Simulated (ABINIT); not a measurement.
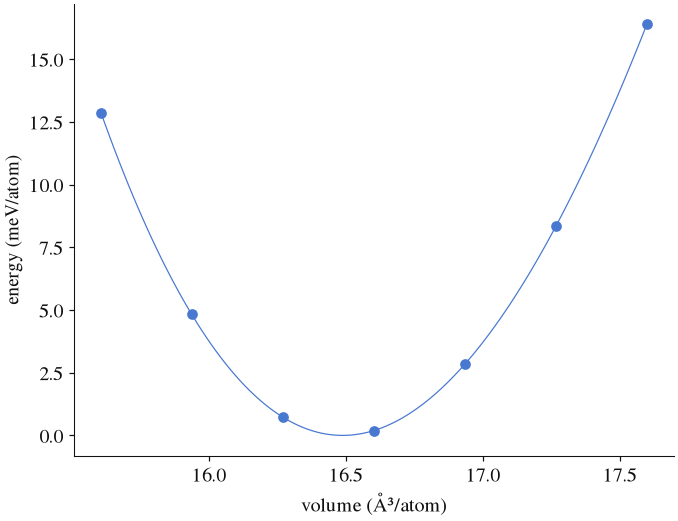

The figure shows the energy against volume.

Calculation (ABINIT 10.8.3): plane-wave DFT, no spin polarisation; energies at scaled volumes of the given cell, shape and fractions fixed, counted from the fit's minimum, third-order Birch-Murnaghan fit. Level: RPBE.

For which of these solids was it computed?
A. SiC, F-43m (No. 216)
B. Al, Fm-3m (No. 225)
C. C, Fd-3m (No. 227)

Answer. B, Al: energy from 0.19 meV/atom to 16.39 meV/atom, V0 16.49 Å³/atom, B0 79.1 GPa. The others give: SiC, energy from 0.34 meV/atom to 56.99 meV/atom, V0 10.63 Å³/atom, B0 207 GPa; C, energy from 0.72 meV/atom to 40.55 meV/atom, V0 5.727 Å³/atom, B0 425 GPa.

For Al, limits of the calculation: pressures at fixed basis lie under the slope of the energies.

For C, limits of the calculation: pressures at fixed basis lie under the slope of the energies.

For SiC, limits of the calculation: pressures at fixed basis lie under the slope of the energies.

Timing: 3 timed runs behind this (RPBE equation of state) needed 16 to 84 s of wall time each, on one thread of Arm Neoverse V1 or Arm Neoverse V2. Launch command: `abinit run.abi > log 2>&1`. The hosts were shared, so the times are rough.
